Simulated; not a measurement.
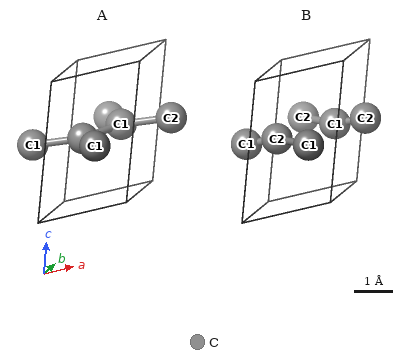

Two geometries of a crystal of C (set up in P-1), drawn at one scale. One is the start of a relaxation, the other its converged end. A ball-and-stick model of the cell of the calculation, reduced to other axes, seen slightly off an axis. Lengths and directions refer to the drawn axes.

Level of theory: DFT r2SCAN, scalar-relativistic, plane waves, PAW. (plane-wave cutoff 500 eV; k-point mesh 12 × 12 × 12; occupations gaussian; smearing width 0.05 eV; no spin polarisation; cell and atoms relaxed; force threshold 0.01 eV/Å; at most 80 steps)

Which geometry has the lower energy?

Structure A is the relaxed one. Case: all atoms moved at random, sigma 0.25 Å for each component; relaxed back. The largest moves relative to the cell, 0.26 Å, are those of C1 and C2. C1 goes roughly along −a. The drawn cell changes as follows: a = b unchanged at 2.456 Å, c 3.794 → 3.780 Å (−0.4 %), α 71.1° → 70.8°, β 71.1° → 71.0°; the volume changes by −0.5 %. Among the contacts that change: C1–C2 1.868 → 1.418 Å, C1–C2 (another image) 0.975 → 1.418 Å, C1–C2 (another image) 1.556 → 1.418 Å. New near contacts form: C1–C2 (1.87 → 1.42 Å). Bond angles that change, for instance: C2–C1–C2 151.3° → 120.0°. Within 0.06 Å the space group is P-1 at the start and R-3m at the end; at a tighter tolerance it can be lower. After 9 accepted moves (11 points after the start) the energy has fallen by 9.110 eV per cell of the calculation. Largest force component: 52 eV/Å at the start, 0.00091 eV/Å at the end. Pressure: 145.97 GPa at the start and −0.01 GPa at the end. The SCF was repeated twice at an unchanged geometry on a basis and grid sized afresh for the cell, which shifted the energy by less than 0.05 meV per cell of the calculation at most. The run took 4.3 min on 1 thread of Intel(R) Xeon(R) Platinum 8259CL CPU @ 2.50GHz (Skylake/Cascade Lake), with other jobs on the host, peak memory 0.57 GiB.
